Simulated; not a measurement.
## Single-point calculation of CoSi (part 2 of 2)

CoSi (Pm-3m, 4 atoms in the cell); DFT, PBE, PAW with the program's default frozen-core files, scalar-relativistic; cutoff 420 eV, 13×13×7 k-mesh, Fermi–Dirac smearing of 0.03 eV, non-collinear spins. The structure derives from a Materials Project entry. It belongs to a series of runs on one base structure; here: moments start +- on spinors, PAW files.

Geometry of the input (Å; fractional positions):
```
2.7813  0.0000  0.0000
0.0000  2.7813  0.0000
0.0000  0.0000  5.5627
Co 0.0000  0.0000  0.0000
Co 0.0000  0.0000  0.5000
Si 0.5000  0.5000  0.2500
Si 0.5000  0.5000  0.7500
```

**File rho_z.tsv**
```
# z_ang	rho[e/angstrom^3]	m_x[e/angstrom^3]	m_y[e/angstrom^3]	m_z[e/angstrom^3]	m_norm[e/angstrom^3]
# format = dft-planar-average/11
# lattice	2.781334000	0.000000000	0.000000000
# lattice	0.000000000	2.781334000	0.000000000
# lattice	0.000000000	0.000000000	5.562668000
# sites	4
# site	27	0.000000000	0.000000000	0.000000000
# site	27	0.000000000	0.000000000	2.781334000
# site	14	1.390667000	1.390667000	1.390667000
# site	14	1.390667000	1.390667000	4.172001000
0.000000	3.029926e0	0.000000e0	0.000000e0	5.314266e-2	5.370271e-2
0.139067	2.628287e0	0.000000e0	0.000000e0	4.104792e-2	4.163363e-2
0.278133	1.793627e0	0.000000e0	0.000000e0	2.054564e-2	2.124599e-2
0.417200	1.089608e0	0.000000e0	0.000000e0	8.758424e-3	9.684313e-3
0.556267	6.862889e-1	0.000000e0	0.000000e0	3.913463e-3	5.198201e-3
0.695334	4.917765e-1	0.000000e0	0.000000e0	1.440670e-3	3.173025e-3
0.834400	4.010274e-1	0.000000e0	0.000000e0	-1.450144e-4	1.915886e-3
0.973467	3.564082e-1	0.000000e0	0.000000e0	-7.515908e-4	1.305410e-3
1.112534	3.298757e-1	0.000000e0	0.000000e0	-7.798034e-4	8.906757e-4
1.251600	3.140330e-1	0.000000e0	0.000000e0	-4.641917e-4	4.818803e-4
1.390667	3.086626e-1	0.000000e0	0.000000e0	4.930071e-18	1.088332e-17
1.529734	3.140330e-1	0.000000e0	0.000000e0	4.641917e-4	4.818803e-4
1.668800	3.298757e-1	0.000000e0	0.000000e0	7.798034e-4	8.906757e-4
1.807867	3.564082e-1	0.000000e0	0.000000e0	7.515908e-4	1.305410e-3
1.946934	4.010274e-1	0.000000e0	0.000000e0	1.450144e-4	1.915886e-3
2.086000	4.917765e-1	0.000000e0	0.000000e0	-1.440670e-3	3.173025e-3
2.225067	6.862889e-1	0.000000e0	0.000000e0	-3.913463e-3	5.198201e-3
2.364134	1.089608e0	0.000000e0	0.000000e0	-8.758424e-3	9.684313e-3
2.503201	1.793627e0	0.000000e0	0.000000e0	-2.054564e-2	2.124599e-2
2.642267	2.628287e0	0.000000e0	0.000000e0	-4.104792e-2	4.163363e-2
2.781334	3.029926e0	0.000000e0	0.000000e0	-5.314266e-2	5.370271e-2
2.920401	2.628287e0	0.000000e0	0.000000e0	-4.104792e-2	4.163363e-2
3.059467	1.793627e0	0.000000e0	0.000000e0	-2.054564e-2	2.124599e-2
3.198534	1.089608e0	0.000000e0	0.000000e0	-8.758424e-3	9.684313e-3
3.337601	6.862889e-1	0.000000e0	0.000000e0	-3.913463e-3	5.198201e-3
3.476668	4.917765e-1	0.000000e0	0.000000e0	-1.440670e-3	3.173025e-3
3.615734	4.010274e-1	0.000000e0	0.000000e0	1.450144e-4	1.915886e-3
3.754801	3.564082e-1	0.000000e0	0.000000e0	7.515908e-4	1.305410e-3
3.893868	3.298757e-1	0.000000e0	0.000000e0	7.798034e-4	8.906757e-4
4.032934	3.140330e-1	0.000000e0	0.000000e0	4.641917e-4	4.818803e-4
4.172001	3.086626e-1	0.000000e0	0.000000e0	-4.930071e-18	1.088332e-17
4.311068	3.140330e-1	0.000000e0	0.000000e0	-4.641917e-4	4.818803e-4
4.450134	3.298757e-1	0.000000e0	0.000000e0	-7.798034e-4	8.906757e-4
4.589201	3.564082e-1	0.000000e0	0.000000e0	-7.515908e-4	1.305410e-3
4.728268	4.010274e-1	0.000000e0	0.000000e0	-1.450144e-4	1.915886e-3
4.867335	4.917765e-1	0.000000e0	0.000000e0	1.440670e-3	3.173025e-3
5.006401	6.862889e-1	0.000000e0	0.000000e0	3.913463e-3	5.198201e-3
5.145468	1.089608e0	0.000000e0	0.000000e0	8.758424e-3	9.684313e-3
5.284535	1.793627e0	0.000000e0	0.000000e0	2.054564e-2	2.124599e-2
5.423601	2.628287e0	0.000000e0	0.000000e0	4.104792e-2	4.163363e-2
```

**File v_z.tsv**
```
# z_ang	v_es[eV]	v_tot[eV]	b_x[eV]	b_y[eV]	b_z[eV]
# format = dft-planar-average/11
# xc	pbe
# density_cutoff_ev	1680
# datasets	Co=:simpson_from_first_knot:soft	Si=:simpson_from_first_knot:soft
# lattice	2.781334000	0.000000000	0.000000000
# lattice	0.000000000	2.781334000	0.000000000
# lattice	0.000000000	0.000000000	5.562668000
# sites	4
# site	27	0.000000000	0.000000000	0.000000000
# site	27	0.000000000	0.000000000	2.781334000
# site	14	1.390667000	1.390667000	1.390667000
# site	14	1.390667000	1.390667000	4.172001000
0.000000	2.718977e0	-1.182599e1	0.000000e0	0.000000e0	-3.668533e-2
0.139067	3.127821e0	-1.124657e1	0.000000e0	0.000000e0	-3.041526e-2
0.278133	4.260510e0	-9.674957e0	0.000000e0	0.000000e0	-1.611098e-2
0.417200	5.847868e0	-7.494098e0	0.000000e0	0.000000e0	-3.047240e-3
0.556267	7.428985e0	-5.321722e0	0.000000e0	0.000000e0	3.318834e-3
0.695334	8.172274e0	-4.034513e0	0.000000e0	0.000000e0	5.874840e-3
0.834400	7.613807e0	-4.298685e0	0.000000e0	0.000000e0	8.094605e-3
0.973467	6.068966e0	-5.951488e0	0.000000e0	0.000000e0	1.057418e-2
1.112534	4.285989e0	-7.988936e0	0.000000e0	0.000000e0	1.169934e-2
1.251600	2.991518e0	-9.462325e0	0.000000e0	0.000000e0	7.634244e-3
1.390667	2.526798e0	-9.975932e0	0.000000e0	0.000000e0	-3.004053e-18
1.529734	2.991518e0	-9.462325e0	0.000000e0	0.000000e0	-7.634244e-3
1.668800	4.285989e0	-7.988936e0	0.000000e0	0.000000e0	-1.169934e-2
1.807867	6.068966e0	-5.951488e0	0.000000e0	0.000000e0	-1.057418e-2
1.946934	7.613807e0	-4.298685e0	0.000000e0	0.000000e0	-8.094605e-3
2.086000	8.172274e0	-4.034513e0	0.000000e0	0.000000e0	-5.874840e-3
2.225067	7.428985e0	-5.321722e0	0.000000e0	0.000000e0	-3.318834e-3
2.364134	5.847868e0	-7.494098e0	0.000000e0	0.000000e0	3.047240e-3
2.503201	4.260510e0	-9.674957e0	0.000000e0	0.000000e0	1.611098e-2
2.642267	3.127821e0	-1.124657e1	0.000000e0	0.000000e0	3.041526e-2
2.781334	2.718977e0	-1.182599e1	0.000000e0	0.000000e0	3.668533e-2
2.920401	3.127821e0	-1.124657e1	0.000000e0	0.000000e0	3.041526e-2
3.059467	4.260510e0	-9.674957e0	0.000000e0	0.000000e0	1.611098e-2
3.198534	5.847868e0	-7.494098e0	0.000000e0	0.000000e0	3.047240e-3
3.337601	7.428985e0	-5.321722e0	0.000000e0	0.000000e0	-3.318834e-3
3.476668	8.172274e0	-4.034513e0	0.000000e0	0.000000e0	-5.874840e-3
3.615734	7.613807e0	-4.298685e0	0.000000e0	0.000000e0	-8.094605e-3
3.754801	6.068966e0	-5.951488e0	0.000000e0	0.000000e0	-1.057418e-2
3.893868	4.285989e0	-7.988936e0	0.000000e0	0.000000e0	-1.169934e-2
4.032934	2.991518e0	-9.462325e0	0.000000e0	0.000000e0	-7.634244e-3
4.172001	2.526798e0	-9.975932e0	0.000000e0	0.000000e0	3.004053e-18
4.311068	2.991518e0	-9.462325e0	0.000000e0	0.000000e0	7.634244e-3
4.450134	4.285989e0	-7.988936e0	0.000000e0	0.000000e0	1.169934e-2
4.589201	6.068966e0	-5.951488e0	0.000000e0	0.000000e0	1.057418e-2
4.728268	7.613807e0	-4.298685e0	0.000000e0	0.000000e0	8.094605e-3
4.867335	8.172274e0	-4.034513e0	0.000000e0	0.000000e0	5.874840e-3
5.006401	7.428985e0	-5.321722e0	0.000000e0	0.000000e0	3.318834e-3
5.145468	5.847868e0	-7.494098e0	0.000000e0	0.000000e0	-3.047240e-3
5.284535	4.260510e0	-9.674957e0	0.000000e0	0.000000e0	-1.611098e-2
5.423601	3.127821e0	-1.124657e1	0.000000e0	0.000000e0	-3.041526e-2
```

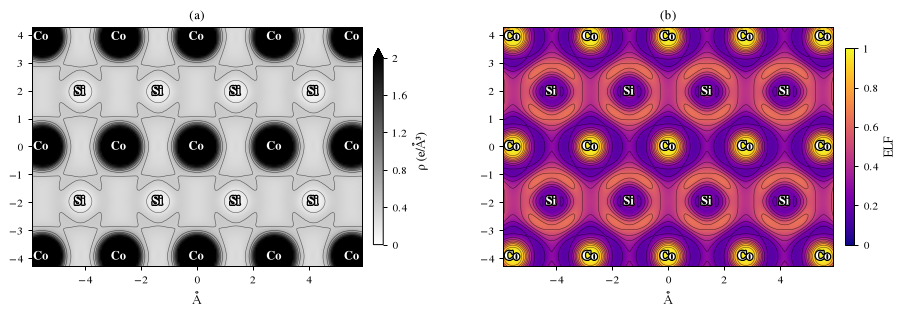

Figure 1. (a) valence pseudo-density; (b) ELF on the (110) plane of the calculation cell. The section cuts through Co and Si sites. Co–Si (2.41 Å): ρ at the midpoint is about 0.41 e/Å³; the ELF is about 0.45 at the midpoint. Away from the nuclei the density in this plane falls to 0.27 e/Å³ at its lowest. The strong features right at Co lie inside the PAW spheres (semicore, d or f shells) and say nothing about bonding. In a PAW calculation such maps are meaningful between the atoms, not at the nuclei.

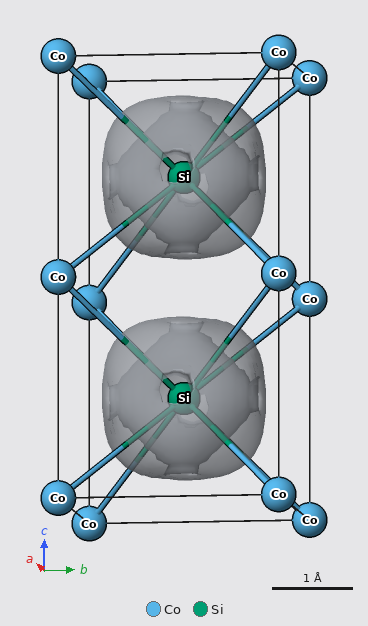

Figure 2. Isosurface of the ELF at 0.55 (grey), seen at an oblique angle. Core shells and regions of very low density are left out. Sticks mark near contacts. The outline is the calculation cell. Values along some short contacts: Co–Si (2.41 Å): the ELF is about 0.45 at the midpoint.

Time and hardware: the run behind this (4 atoms in its input) took 39 s (wall time) on 2 threads of Arm Neoverse V2, with a peak memory of 0.66 GiB. The command was `dft run input.yaml --threads 2 --pin off --max-ram 6144MiB --backend cpu --events-out ev --progress --plain --runs-dir out`. The host was shared, and the program was a development build.
